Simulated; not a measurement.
# Single-point calculation of WN$_{2}$

The run: single-point calculation of WN$_{2}$ (R-3m, 3 atoms in the cell). Method and program: DFT, PBEsol, plane waves, PAW.

The structure derives from an entry of the Crystallography Open Database. The run did not end well.

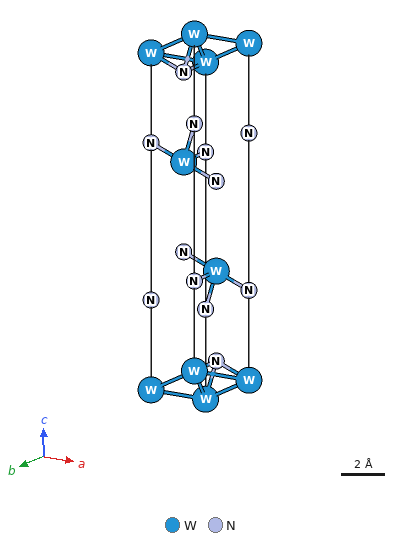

The structure as given in the input (ball-and-stick view of the cell 3 times as large as that of the calculation, set on its symmetry axes, seen at an oblique angle).

### Input
```yaml
crystal:
  lattice:
    - [1.3705111425, 0.7912649771, 6.1727328107]
    - [-1.3705111425, 0.7912649771, 6.1727328107]
    - [0.0, -1.5825299541, 6.1727328107]
  atoms:
    - { symbol: W, position: [0.0, 0.0, 0.0], spin: 1.0 }
    - { symbol: "N", position: [0.266605479, 0.266605479, 0.266605479], spin: 2.0 }
    - { symbol: "N", position: [0.733394521, 0.733394521, 0.733394521], spin: 3.0 }
basis:
  ecutwfc: 420
kpoints:
  mp_grid: { grid: [12, 12, 12] }
hamiltonian:
  xc: pbesol
scf:
  occupations: { method: tetrahedron_uncorrected }
  initial_density: { chi_scale: 0.0 }
output:
  forces: true
  eigenvalues: true
  stress: true
magnetization:
  spin_polarized: true
```

Launch command:
```bash
dft run input.yaml --threads 1 --pin off --max-ram 2560MiB --backend cpu --events-out ev --progress --plain --runs-dir out
```

### Output
```
basis.fft_grid_basis auto: the FFT boxes are laid along the combinations [[1, 0, -1], [0, 1, -1], [0, 0, 1]] of the cell's own vectors, 2.741, 2.741 and 6.372 Å long. The dense box has 20×20×45 points. Along the cell's own vectors, as sized, it would have 45×45×45, 5.06 times as many. Of the 6 symmetry operations that the crystal satisfies within crystal.symmetry.tolerance (time reversal apart; of a slab, those that keep its plane) the dense box along the cell's own vectors carries 6, and the one as laid loses 4 of those. basis.fft_grid_basis: typed keeps the cell's own vectors: state it where this run's energies or levels are differenced outside the engine with another run's, or held beside a run that keeps those vectors.
Engine: dft, aarch64-unknown-linux-gnu
Pseudopotentials: kind: paw
Pseudopotential: W, paw, valence charge 14, recommended cutoff 420 eV (normal), W.paw
Pseudopotential: N, paw, valence charge 5, recommended cutoff 420 eV (normal), N.paw
Functional definition: PBEsol
  exchange = pbesol_x
  correlation = pbesol_c
Crystal: 3 atoms, lattice volume = 40.164 Å³
Basis set: ecut = 420 eV, 795 PW (Γ), FFT grids on a1−a3, a2−a3, a3, exchange–correlation on 40×40×90 points (8 copies of the dense FFT grid, shifted against one another)
Bands: 19, of which v1, the nominal top of the filled ones, is band 12 counted from 1 (11 counted from 0)
Symmetry: 6 space group operations
Space group: R3m (ITA 160), of the structure as read, at distance tolerance 3.4e-5 Å
Magnetic group: BNS 160.65 (UNI 1295), of the structure as read, at distance tolerance 3.4e-5 Å
k-points: 189 of 1728 (time reversal used)
Non-local potential: W, projectors of the file, l = 0: 3, l = 1: 2, l = 2: 2, l = 3: 1
Non-local potential: N, projectors of the file, l = 0: 2, l = 1: 2, l = 2: 1
PAW form: soft (Blöchl's): semilocal exchange-correlation on the pseudo side does not see the compensation charge
PAW frozen core: W, regenerated for the run's functional, and the local potential with it (the file was generated under x = pbe(κ = 0.804, μ = 0.2195149727645171), c = pbe(β = 0.06672455060314922))
PAW frozen core: N, regenerated for the run's functional, and the local potential with it (the file was generated under x = pbe(κ = 0.804, μ = 0.2195149727645171), c = pbe(β = 0.06672455060314922))
PAW one-centre angular grid: W, 590 points (default); XC on 64 Gauss nodes
PAW one-centre angular grid: N, 110 points (default); XC on 64 Gauss nodes
Initial density: superposition of atomic densities (chi_scale 0, normalization cell)
Starting moments: Σ|m| = 6 μB on 3 of 3 sites
Initial wavefunctions: pseudopotential atomic-orbital guess
Functional: x = pbesol(κ = 0.804, μ = 0.12345679012345678), c = pbesol(β = 0.046)
SCF iter   1: F=—  HF=-11010.314102 eV  |F-HF|=—  |Δ(HF+E_count)|=         —  Δρ=1.57e-1 (↑9.78e-2 ↓1.57e-1)  dr2=8.53e0  dr2_m=4.69e0  M=0.790 μB ∫|m|=1.441 μB  β_m=0.30  ethr=3.10e-3  ⟨swp⟩=6.9  Hψ=40810  notcnv=0
preconditioner: auto → none  [metal: no gap  n_scr=4 (ndim 8)  ℏωp=23.4 eV  f_vac=0.193  sad-step TF]
SCF iter   2: F=—  HF=-11010.551501 eV  |F-HF|=—  |Δ(HF+E_count)|=   2.37e-1  Δρ=1.01e-1 (↑7.44e-2 ↓1.01e-1)  dr2=1.71e0  dr2_m=2.53e0  M=0.704 μB ∫|m|=1.257 μB  β_m=0.30  ethr=3.10e-3  ⟨swp⟩=3.3  Hψ=15918  notcnv=0  defer=709
SCF iter   3: F=—  HF=-11011.001126 eV  |F-HF|=—  |Δ(HF+E_count)|=   4.50e-1  Δρ=6.58e-2 (↑6.58e-2 ↓6.16e-2)  dr2=2.79e-1  dr2_m=1.44e0  M=0.622 μB ∫|m|=1.109 μB  β_m=0.30  ethr=3.10e-3  ⟨swp⟩=2.8  Hψ=12154  notcnv=0  defer=709
SCF iter   4: F=—  HF=-11011.438381 eV  |F-HF|=—  |Δ(HF+E_count)|=   4.37e-1  Δρ=5.48e-2 (↑5.07e-2 ↓5.48e-2)  dr2=3.71e-1  dr2_m=9.67e-1  M=0.401 μB ∫|m|=0.889 μB  β_m=0.30  ethr=1.16e-3  ⟨swp⟩=2.2  Hψ=11776  notcnv=0  defer=689
SCF iter   5: F=—  HF=-11011.683224 eV  |F-HF|=—  |Δ(HF+E_count)|=   2.45e-1  Δρ=4.09e-2 (↑4.09e-2 ↓4.03e-2)  dr2=2.00e-2  dr2_m=5.98e-1  M=0.280 μB ∫|m|=0.740 μB  β_m=0.30  ethr=1.16e-3  ⟨swp⟩=2.3  Hψ=9657  notcnv=0  defer=687
SCF iter   6: F=—  HF=-11011.861898 eV  |F-HF|=—  |Δ(HF+E_count)|=   1.79e-1  Δρ=3.43e-2 (↑3.43e-2 ↓2.93e-2)  dr2=4.94e-2  dr2_m=3.68e-1  M=0.206 μB ∫|m|=0.621 μB  β_m=0.30  ethr=8.34e-5  ⟨swp⟩=4.1  Hψ=17113  notcnv=0  defer=687
SCF iter   7: F=—  HF=-11011.958918 eV  |F-HF|=—  |Δ(HF+E_count)|=   9.70e-2  Δρ=2.73e-2 (↑2.52e-2 ↓2.73e-2)  dr2=5.79e-3  dr2_m=2.53e-1  M=0.107 μB ∫|m|=0.491 μB  β_m=0.30  ethr=8.34e-5  ⟨swp⟩=2.5  Hψ=12118  notcnv=0  defer=673
SCF iter   8: F=—  HF=-11012.027536 eV  |F-HF|=—  |Δ(HF+E_count)|=   6.86e-2  Δρ=2.11e-2 (↑2.11e-2 ↓2.05e-2)  dr2=4.75e-4  dr2_m=1.60e-1  M=0.068 μB ∫|m|=0.402 μB  β_m=0.30  ethr=2.41e-5  ⟨swp⟩=2.7  Hψ=12226  notcnv=0  defer=675
Mixer restart at iter 8: flushing history
spin-set hold released at iteration 8 (site moments contracting): the magnetisation degrees of freedom join the quasi-Newton model from the next iteration; the mixer history was flushed
SCF iter   9: F=—  HF=-11012.070982 eV  |F-HF|=—  |Δ(HF+E_count)|=   4.34e-2  Δρ=1.71e-2 (↑1.62e-2 ↓1.71e-2)  dr2=1.75e-3  dr2_m=1.02e-1  M=0.040 μB ∫|m|=0.326 μB  β_m=0.59  ethr=1.98e-6  ⟨swp⟩=3.9  Hψ=17242  notcnv=0  defer=675
SCF iter  10: F=—  HF=-11012.235237 eV  |F-HF|=—  |Δ(HF+E_count)|=   1.64e-1  Δρ=1.84e-2 (↑1.84e-2 ↓1.39e-2)  dr2=9.43e-1  dr2_m=3.34e-3  M=0.005 μB ∫|m|=0.098 μB  β_m=0.32  ethr=1.98e-6  ⟨swp⟩=6.2  Hψ=28265  notcnv=0  defer=660  recentre
SCF iter  11: F=—  HF=-11012.141743 eV  |F-HF|=—  |Δ(HF+E_count)|=   9.35e-2  Δρ=4.68e-3 (↑4.68e-3 ↓3.54e-3)  dr2=1.77e-2  dr2_m=4.49e-3  M=0.004 μB ∫|m|=0.095 μB  β_m=0.31  ethr=1.98e-6  ⟨swp⟩=5.6  Hψ=27041  notcnv=0  defer=654
SCF iter  12: F=—  HF=-11012.141732 eV  |F-HF|=—  |Δ(HF+E_count)|=   1.09e-5  Δρ=2.74e-3 (↑2.74e-3 ↓2.62e-3)  dr2=5.53e-4  dr2_m=2.58e-3  M=-0.006 μB ∫|m|=0.050 μB  β_m=0.54  ethr=1.98e-6  ⟨swp⟩=4.4  Hψ=19598  notcnv=0  defer=655
SCF iter  13: F=—  HF=-11012.143457 eV  |F-HF|=—  |Δ(HF+E_count)|=   1.73e-3  Δρ=1.50e-3 (↑1.21e-3 ↓1.50e-3)  dr2=8.86e-5  dr2_m=6.70e-4  M=-0.000 μB ∫|m|=0.038 μB  β_m=0.77  ethr=1.98e-6  ⟨swp⟩=2.7  Hψ=12250  notcnv=0  defer=655
SCF iter  14: F=—  HF=-11012.144193 eV  |F-HF|=—  |Δ(HF+E_count)|=   7.35e-4  Δρ=3.20e-4 (↑3.20e-4 ↓2.81e-4)  dr2=9.43e-5  dr2_m=2.05e-5  M=-0.000 μB ∫|m|=0.008 μB  β_m=0.66  ethr=3.69e-7  ⟨swp⟩=3.7  Hψ=18072  notcnv=0  defer=655
SCF iter  15: F=—  HF=-11012.144191 eV  |F-HF|=—  |Δ(HF+E_count)|=   2.37e-6  Δρ=1.37e-4 (↑1.37e-4 ↓1.37e-4)  dr2=1.21e-7  dr2_m=6.84e-6  M=-0.000 μB ∫|m|=0.005 μB  β_m=0.83  ethr=3.69e-7  ⟨swp⟩=3.2  Hψ=13056  notcnv=0  defer=655
SCF iter  16: F=—  HF=-11012.144199 eV  |F-HF|=—  |Δ(HF+E_count)|=   8.11e-6  Δρ=5.15e-5 (↑4.36e-5 ↓5.15e-5)  dr2=3.67e-7  dr2_m=7.51e-7  M=-0.000 μB ∫|m|=0.002 μB  β_m=0.89  ethr=4.17e-10  ⟨swp⟩=12.6  Hψ=38941  notcnv=0
```

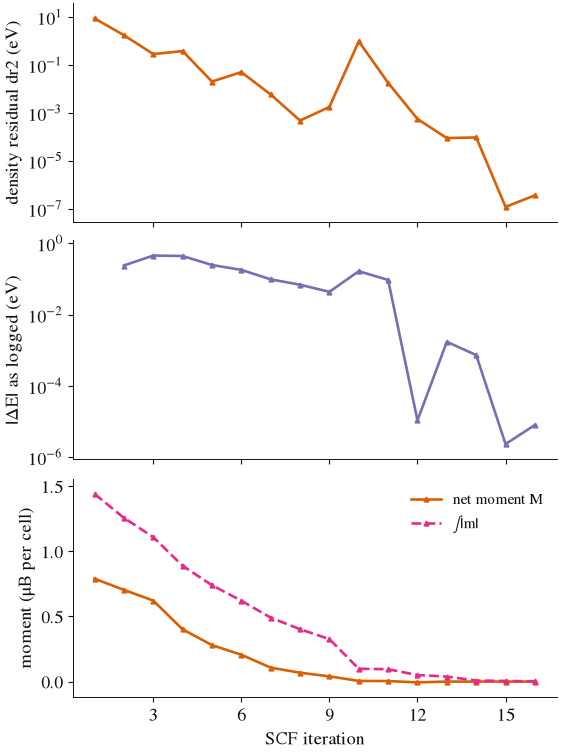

Convergence of the self-consistent field: density residual dr2, size of the energy change and magnetic moment against the SCF iteration. The run ended after 16 iterations. The net moment goes from 0.8 to 0.0 μB per cell, and ∫|m| falls to zero.

```
Error: SIGTERM received: cancelled by the caller after 16 completed SCF iterations
```

### What the run reported

```csv
quantity,value
outcome,stopped at the time limit
space group (tolerance 0.01 Å),R-3m (166)
hardware,"1 thread of Arm Neoverse V1, 24 GiB of memory available, shared host"
wall time,56 s
peak memory,0.5 GiB
```

Settings chosen away from the usual ones: magnetization set to {"spin_polarized": true}; scf.occupations.width removed; scf.occupations.method set to tetrahedron_uncorrected (from gaussian); scf.initial_density.chi_scale set to 0.0. The run was cut off by its time limit, so the output is incomplete.
